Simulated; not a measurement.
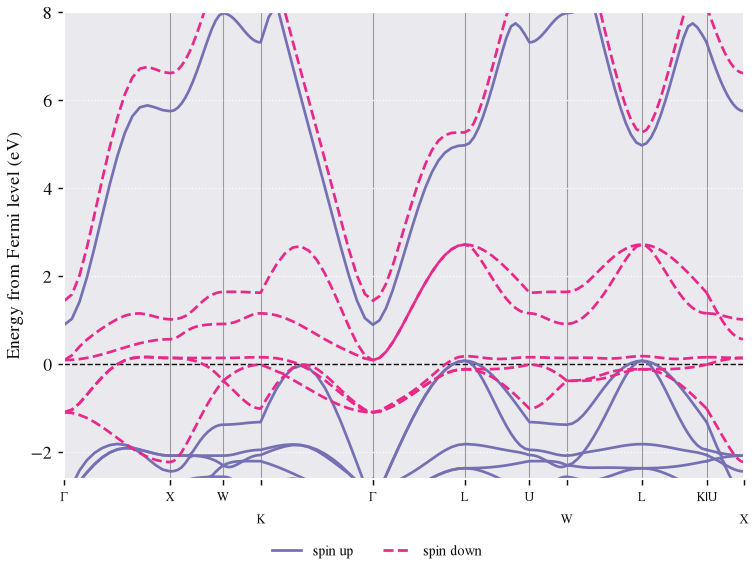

Describe the figure.

Band structure of rocksalt CoO, space group Fm-3m (No. 225), 2 atoms in the primitive cell (cubic a = 4.263 Å). PBE, built-in PAW, collinear spin, ferromagnetic start, no spin-orbit coupling, 11×11×11 k mesh, 420 eV cutoff, Fermi-Dirac smearing of 0.05 eV. Energies are counted from the Fermi level.

A metal: bands cross the Fermi level along this path. At W the nearest levels lie 0.38 eV below and 0.14 eV above the Fermi level.

The run ends ferromagnetic, with 2.93 μB a cell. A cell with one magnetic atom can't hold antiferromagnetic order, which such compounds often take. Semilocal functionals often make such compounds metallic where correlation or magnetic order opens a gap, which also shifts bond lengths. Bands are joined in order of energy, so crossings between the computed points show as kinks or gaps.

Run time: the PBE band structure behind this (2 atoms in its input) took 4.1 s of wall time on 2 threads of Arm Neoverse V2, with a peak memory of 0.3 GiB. The host was shared with other jobs. The program was a development build.
